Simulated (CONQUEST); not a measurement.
**Density-of-states run, with input and output: TiTe2**

- system: TiTe2 (P1, 6 atoms in the cell)
- method: Kohn-Sham DFT of a periodic cell, revPBE, PseudoDojo NC PBE, no spin polarisation (CONQUEST 1.3)

The structure derives from an entry of the Crystallography Open Database. It belongs to a series of runs on one base structure; here: atoms moved at random by about 0.1 A.

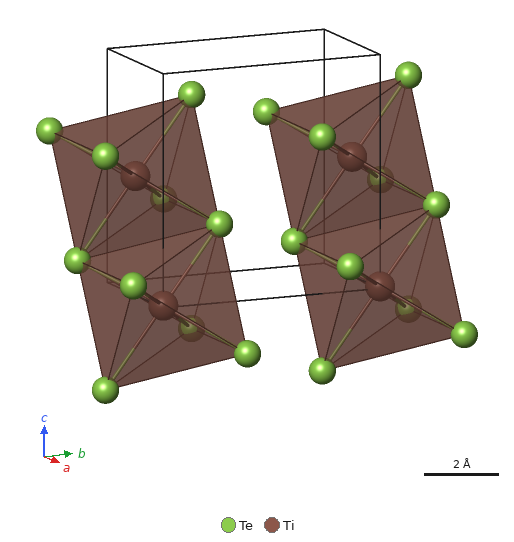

Fig. 1: The structure (polyhedral view of the cell of the calculation, seen slightly off an axis; polyhedra are completed across the faces of the cell).

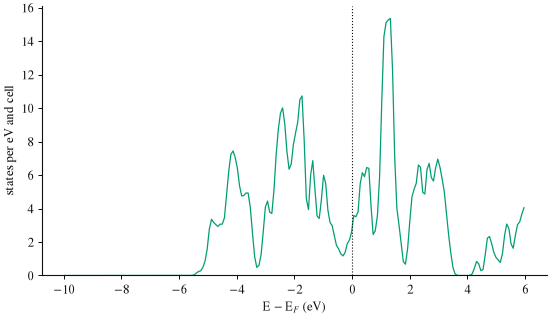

Fig. 2: Density of states from the levels on the mesh of the run, whose fine structure reflects that mesh, with energies from the Fermi level of the run. At the top of the window the curve may fall because the computed bands end.

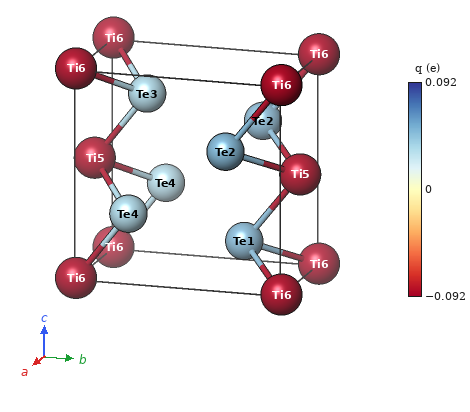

Fig. 3: Mulliken charges, as the colour of each atom (ball-and-stick view of the cell of the calculation, seen slightly off an axis; atoms are numbered from 1 in the order of the input). By element: Te +0.04 to +0.05 and Ti −0.09 e.

The input that produced these results follows, with the program's output.

## The input
```
IO.Title TiTe2
IO.Coordinates coords.dat
IO.FractionalAtomicCoords F
IO.Iprint 2
IO.Iprint_init 1
General.NumberOfSpecies 2
General.PseudopotentialType hamann
General.FunctionalType 102
General.DifferentFunctional T
AtomMove.TypeOfRun static
AtomMove.FullStress T
Grid.GridCutoff 120
DM.SolutionMethod diagon
Diag.MPMesh T
Diag.GammaCentred T
Diag.MPMeshX 5
Diag.MPMeshY 3
Diag.MPMeshZ 3
Diag.kT 0.00183747
minE.SCTolerance 1e-6
SC.MaxIters 100
IO.AtomChargeOutput T
IO.writeDOS T
IO.write_proj_DOS T
IO.DumpChargeDensity T
IO.DumpTotPot T
%block ChemicalSpeciesLabel
1 127.600 Te
2 47.880 Ti
%endblock
```

Run as:
```bash
Conquest, then PostProcessCQ with the Process lines added to Conquest_input
```

## What the program printed
```
Simulation cell dimensions:     7.1375 a0 x    12.2794 a0 x    12.3625 a0

      Atomic coordinates (a0)
         Atom         X         Y         Z  Species
            1    3.5635    9.0108    2.0988        1
            2    7.1323    9.0108    8.2801        1
            3    3.5416    3.1997   10.3294        1
            4    7.1103    3.1997    4.1481        1
            5    3.4683    0.0455    6.2702        2
            6    7.0370    0.0455    0.0889        2

         Monkhorst-Pack mesh:   5 x   3 x   3 gamma-centred
        This calculation includes non-local pseudopotentials,
         with a maximum core radius of      8.22691935

    Job title: TiTe2
    Job to be run: static calculation

    Ground state search:
      Support functions represented with PAO basis
      1:1 PAO to SF mapping
      Non-spin-polarised electrons
      Solving for the K matrix using diagonalisation
      Using Fermi-Dirac smearing

    Integration grid size:     36 x   64 x   64

    Integration grid spacing:  0.198 a0 x 0.192 a0 x 0.193 a0

    Number of species:  2
    --------------------------------------------------------
    |   #  mass (au)  Charge (e)  SF Rad (a0)  NSF  Label  |
    --------------------------------------------------------
    |   1    127.600      16.000        7.336   18  Te     |
    |   2     47.880      12.000        8.525   19  Ti     |
    --------------------------------------------------------
          SCF tolerance:                 0.00000100
          SCF iterations:               100

    The functional used will be GGA revPBE98

           radial cut-off to be used is taken to be max PAO cut-off radius for this species:    6.952265

           greatest ang. mom. for making density from PAOs:  2

           radial cut-off to be used is taken to be max PAO cut-off radius for this species:    8.226919

           greatest ang. mom. for making density from PAOs:  2
    Minimum blocs/proc is     2304. Maximum blocs/proc is     2304
    set_atom_dens: In set_atomic_density, electrons :      88.000000000000
 matrix_size & matrix_size_padH =          110         110

    Screened ion int: energy:    -403.913486080092 Ha

    new_SC_potl: Starting.  Tolerance:  0.10000E-05

    PulayMixSC: Starting Pulay mixing, A_up =  0.500 A_dn =  0.500
    PulayMixSC: Spin non-polarised calculation.
          Harris-Foulkes Energy            :      -538.424240656472421 Ha
          GroundState Energy (E-(1/2)TS)   :      -538.424620181590399 Ha
          Free Energy (E-TS)               :      -538.424999706708491 Ha
          DFT Total Energy                 :      -538.398496081039184 Ha
          Total number of electrons        :        87.999999999999943
    PulayMixSC: Pulay iteration     1 residual:              0.10513E-02
          Harris-Foulkes Energy            :      -538.425518427566658 Ha
          GroundState Energy (E-(1/2)TS)   :      -538.425854721506880 Ha
          Free Energy (E-TS)               :      -538.426191015446989 Ha
          DFT Total Energy                 :      -538.331125570379072 Ha
          Total number of electrons        :        88.000048938666197
    PulayMixSC: Pulay iteration     2 residual:              0.10521E-02
          Harris-Foulkes Energy            :      -538.433421234229513 Ha
          GroundState Energy (E-(1/2)TS)   :      -538.433914754140005 Ha
          Free Energy (E-TS)               :      -538.434408274050384 Ha
          DFT Total Energy                 :      -538.232058978202986 Ha
          Total number of electrons        :        88.000060897995439
    PulayMixSC: Pulay iteration     3 residual:              0.15532E-02
          Harris-Foulkes Energy            :      -538.420468821982013 Ha
          GroundState Energy (E-(1/2)TS)   :      -538.420872025930407 Ha
          Free Energy (E-TS)               :      -538.421275229878916 Ha
          DFT Total Energy                 :      -538.364694476206751 Ha
          Total number of electrons        :        88.000087203281609
    PulayMixSC: Pulay iteration     4 residual:              0.72264E-03
          Harris-Foulkes Energy            :      -538.414566956922499 Ha
          GroundState Energy (E-(1/2)TS)   :      -538.414986340437849 Ha
          Free Energy (E-TS)               :      -538.415405723953313 Ha
          DFT Total Energy                 :      -538.414530018197524 Ha
          Total number of electrons        :        88.000097982629001
    PulayMixSC: Pulay iteration     5 residual:              0.32189E-04
          Harris-Foulkes Energy            :      -538.414562783031329 Ha
          GroundState Energy (E-(1/2)TS)   :      -538.414982609771528 Ha
          Free Energy (E-TS)               :      -538.415402436511727 Ha
          DFT Total Energy                 :      -538.414528316821702 Ha
          Total number of electrons        :        88.000098684084435
    PulayMixSC: Pulay iteration     6 residual:              0.18692E-04
          Harris-Foulkes Energy            :      -538.414562856387874 Ha
          GroundState Energy (E-(1/2)TS)   :      -538.414982282797723 Ha
          Free Energy (E-TS)               :      -538.415401709207572 Ha
          DFT Total Energy                 :      -538.414530047501671 Ha
          Total number of electrons        :        88.000098079975743
    PulayMixSC: Pulay iteration     7 residual:              0.17068E-04
          Harris-Foulkes Energy            :      -538.414556748995437 Ha
          GroundState Energy (E-(1/2)TS)   :      -538.414976635028097 Ha
          Free Energy (E-TS)               :      -538.415396521060757 Ha
          DFT Total Energy                 :      -538.414555669515380 Ha
          Total number of electrons        :        88.000098622403371
    PulayMixSC: Pulay iteration     8 residual:              0.33990E-05
          Harris-Foulkes Energy            :      -538.414556048423606 Ha
          GroundState Energy (E-(1/2)TS)   :      -538.414976075215463 Ha
          Free Energy (E-TS)               :      -538.415396102007321 Ha
          DFT Total Energy                 :      -538.414555678823035 Ha
          Total number of electrons        :        88.000098106854040
    PulayMixSC: Pulay iteration     9 residual:              0.18826E-05
          Harris-Foulkes Energy            :      -538.414556282944659 Ha
          GroundState Energy (E-(1/2)TS)   :      -538.414976239620842 Ha
          Free Energy (E-TS)               :      -538.415396196297024 Ha
          DFT Total Energy                 :      -538.414556235459486 Ha
          Total number of electrons        :        88.000096951615959
    PulayMixSC: Pulay iteration    10 residual:              0.67930E-06
    PulayMixSC: Reached SCF tolerance of  0.67930E-06 after     10 iterations
      | Number of electrons      =        88.000097
      |* band energy as 2Tr[K.H] =       -99.035509061124372 Ha
      |  screened ion-ion energy =      -403.913486080091616 Ha
      |  Ha correction           =         0.980365068440841 Ha
      |  XC correction           =       -36.445929867462404 Ha
      | GS Energy as E-(1/2)TS   =      -538.414976239620842 Ha
      | Free Energy as E-TS      =      -538.415396196297024 Ha
      |* Harris-Foulkes energy   =      -538.414556282944659 Ha
      |* DFT total energy        =      -538.414556235459486 Ha
      |  estimated accuracy      =        -0.000000047485173 Ha
    get_E_and_F: Change in energy during last step of electronic optimisation: -0.23452E-06

    BIBLIOGRAPHY: Please consider citing the following references in the conquest.bib file

    CONQUEST:         Bowler2002pt, Miyazaki2004, Nakata2020
    Basis:            Bowler2019
    DM:               Bowler:2006xr
    Pseudopotentials: Hamann2013, Bowler2019
    XC functional:    Zhang1998

    Warnings written to file Conquest_warnings; please check
```

## File coords.dat
```
    7.1374955727     0.0000000000     0.0000000000
    0.0000000000    12.2794403578     0.0000000000
    0.0000000000     0.0000000000    12.3625049704
6
  3.5635195708   9.0108252467   2.0988381001 1 T T T
  7.1322673572   9.0108252467   8.2800905853 1 T T T
  3.5415896157   3.1996660535  10.3293550404 1 T T T
  7.1103374021   3.1996660535   4.1481025553 1 T T T
  3.4682875362   0.0454953265   6.2701883459 2 T T T
  7.0370353225   0.0454953265   0.0889358608 2 T T T
```

## File PostProcessCQ.log
```
CONQUEST charge density conversion and STM image simulation

D. R. Bowler (UCL) and A. Nakata (NIMS)

  Creating projected density of states (pDOS); also generating DOS

  Calculating density of states (DOS)
    Reading k-points from eigenvalues file, not setting from input file
    Fermi level:     -0.18293 Ha   (=    -4.978 eV)
  Reading bands between   -0.100E+13Ha and    0.100E+13Ha
  Bands     1 to   110 were written out by CONQUEST
  DOS lower limit set by user:     -0.63290 Ha
  DOS upper limit set by user:      0.16710 Ha
  Sigma set by user:     0.003000 Ha
  Dividing DOS into   301 bins of width     0.002747 Ha
 iDOS_low is    27.999999971999909
  DOS between      -0.645 Ha and Ef integrates to       31.994 electrons
  DOS between      -0.645 Ha and       0.179 Ha integrates to       72.735 electrons

  Calculating projected density of states (DOS)
    Resolving in l
    Producing pDOS for all atoms in cell
  Opening block file: hilbert_make_blk.dat
  Original run on        1 processors
  Results of integrating pDOS between      -0.645 and       0.179 Ha (electrons per atom).
       Atom       Total        l=0        l=1        l=2
          1       5.941      1.828      3.941      0.172
          2       5.941      1.828      3.941      0.172
          3       5.950      1.813      3.960      0.177
          4       5.950      1.813      3.960      0.177
          5       4.106      0.405      0.761      2.940
          6       4.107      0.405      0.761      2.941
  Integrated pDOS:      31.994 electrons
```

## Key numbers

| quantity | value |
| --- | --- |
| outcome | converged |
| space group (tolerance 0.01 Å) | P1 (1) |
| electrons treated | 88 |
| free energy | −14651.0293 eV |
| Fermi energy of the self-consistent step | −4.978 eV |
| gap on the k-point mesh | none (metallic) |
| hardware | 1 thread of AMD EPYC (Zen 5), 16 GiB of memory available, shared host |
| wall time | 28 s |
| peak memory | 0.92 GiB |

## Notes

Further notes kept with the run: read_and_write: Functional in input file differs to pseudopotential but proceeding: 102 101. Points of doubt noted for this run: potential of other functional.
